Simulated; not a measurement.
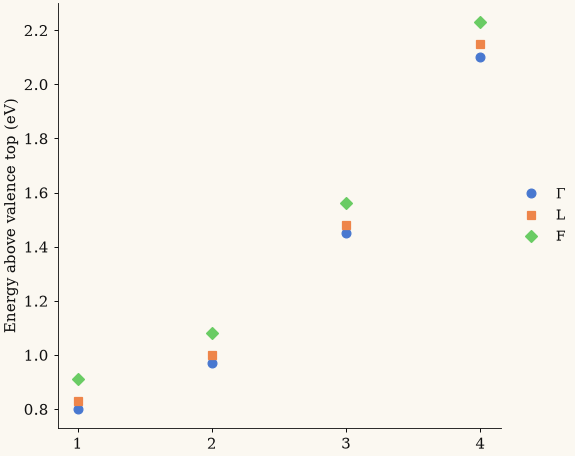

Lowest conduction level at each named k point, counted from the valence-band top at Γ, by several methods on one cell of WBr6, space group R-3, 7 atoms in the primitive cell, relaxed with r2SCAN+rVV10; a = 6.383 Å, c = 17.501 Å (hexagonal axes). All runs are without spin-orbit coupling and carry no moments. In reduced coordinates of the cell that was run, L is (0.5, 0, 0) and F is (0.5, 0.5, 0).

### Which column is which method? They are PBE, r2SCAN, HSE06 and PBE0.

1 is PBE; 2 is r2SCAN; 3 is HSE06; 4 is PBE0.

| method | program | Γ (eV) | L (eV) | F (eV) |
| --- | --- | --- | --- | --- |
| PBE | unnamed code | 0.80 | 0.83 | 0.91 |
| r2SCAN | unnamed code | 0.97 | 1.00 | 1.08 |
| HSE06 | unnamed code | 1.45 | 1.48 | 1.56 |
| PBE0 | unnamed code | 2.10 | 2.15 | 2.23 |

### Does PBE0 shift these levels rigidly from PBE?

The shifts are +1.30 eV at Γ, +1.32 eV at L and +1.32 eV at F, and at points that aren't plotted +1.37 eV (Z), +1.34 eV (B) and +1.34 eV (Q): over the named points that both runs hold, a spread of 0.07 eV on a mean of 1.33 eV, so one shift describes them well.

Settings. PBE: built-in PAW set, 6×6×6 k mesh, 420 eV cutoff, Fermi-Dirac smearing of 0.02 eV. r2SCAN: built-in PAW set, 6×6×6 k mesh, 500 eV cutoff, fixed occupations. HSE06: built-in PAW set, 4×4×4 k mesh, 420 eV cutoff, fixed occupations. PBE0: built-in PAW set, 4×4×4 k mesh, 420 eV cutoff, fixed occupations.

Spin-orbit coupling is left out, which matters for W and Br. The cell comes from a database of computed structures, and whether it is the stable form of this composition wasn't checked. r2SCAN, HSE06 and PBE0: the PAW data sets were made with another functional. LDA, GGA and most meta-GGA functionals understate gaps. In reduced coordinates of the cell that was run, Z is (0.5, 0.5, 0.5), B is (0.767, 0.5, 0.233) and Q is (0.633, 0.367, 0).

Wall-clock times with 7 atoms in the input: PBE band structure, 10 s; r2SCAN single point, 15 s; HSE06 single point, 3 min; PBE0 single point, 3.1 min. They ran on 4 threads of Arm Neoverse V1. Launch command: `dft run input.yaml --threads 4 --pin off --max-ram 5529MiB --backend cpu --events-out ev --progress --plain --runs-dir out`. The times give a sense of scale, and aren't a controlled comparison. The hosts were shared, so the times are rough. The program was a development build.
